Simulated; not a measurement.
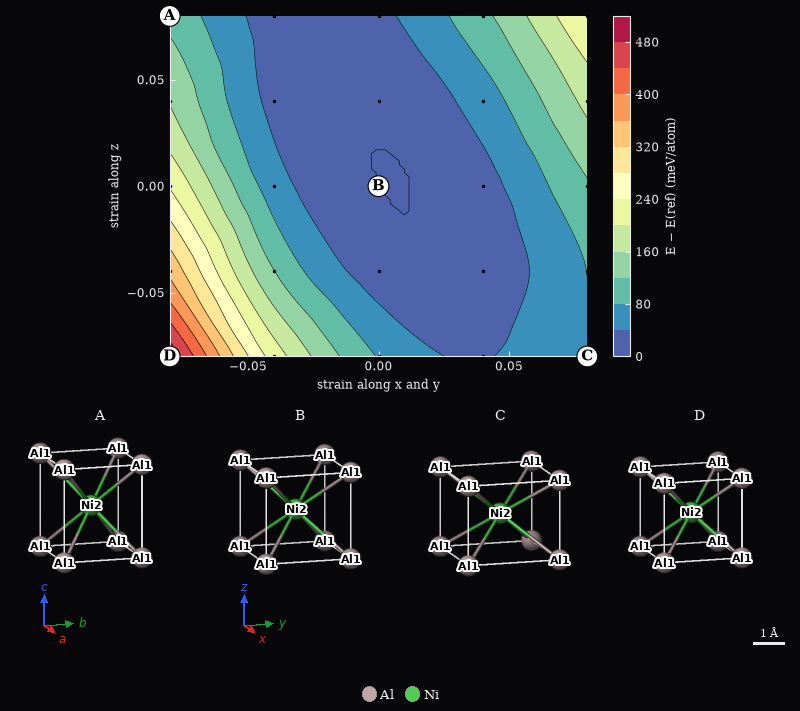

Solid AlNi (Pm-3m): the cell is strained equally along x and y and separately along z, with the atoms kept at their fractional coordinates. x, y and z are the Cartesian axes of the input. The map is interpolated between the computed points (dots). The lettered frames are marked on it. A ball-and-stick model of the cell of the calculation, seen slightly off an axis.

The calculation used DFT PBE, scalar-relativistic, plane waves, PAW. (plane-wave cutoff 420 eV; k-point mesh 16 × 16 × 16; occupations gaussian; smearing width 0.15 eV; no spin polarisation). Energies (free energies at the smearing named) are counted from the cell as listed in its source, which wasn't relaxed.

> What does the map show?

In pairs of (strain along x and y; strain along z): the lowest computed point lies at (0.000, 0.000) (0 meV/atom), the highest at (−0.080, −0.080) (509 meV/atom). The valley is tilted: raising the in-plane strain is made harder by raising the strain along z. Over the ranges scanned the energy rises more along the first axis, the in-plane strain. The pressure runs from −21.5 GPa at (0.080, 0.080) to 73.7 GPa at (−0.080, −0.080). The frames lie at A (−0.080, 0.080): 108 meV/atom, B (0.000, 0.000): 0 meV/atom, C (0.080, −0.080): 76 meV/atom, D (−0.080, −0.080): 509 meV/atom.

The computed points:

Rows: strain along x and y; columns: strain along z; values in meV/atom.

```tsv
	−0.080	−0.040	0.000	0.040	0.080
−0.080	509	351	237	158	108
−0.040	223	121	60	29	21
0.000	78	21	0	6	31
0.040	38	16	27	60	110
0.080	76	81	116	171	240
```

Time and hardware: 25 of the runs behind this (PBE single point; inputs of 2 atoms) took 6.7 to 25 s of wall time each (median 16 s), on one thread of Intel Xeon at 2.5 GHz (Skylake/Cascade Lake). Launch command: `dft run input.yaml --threads 1 --pin off --max-ram 2560MiB --backend cpu --events-out ev --progress --plain --runs-dir out`. The hosts were shared, and the program was a development build.
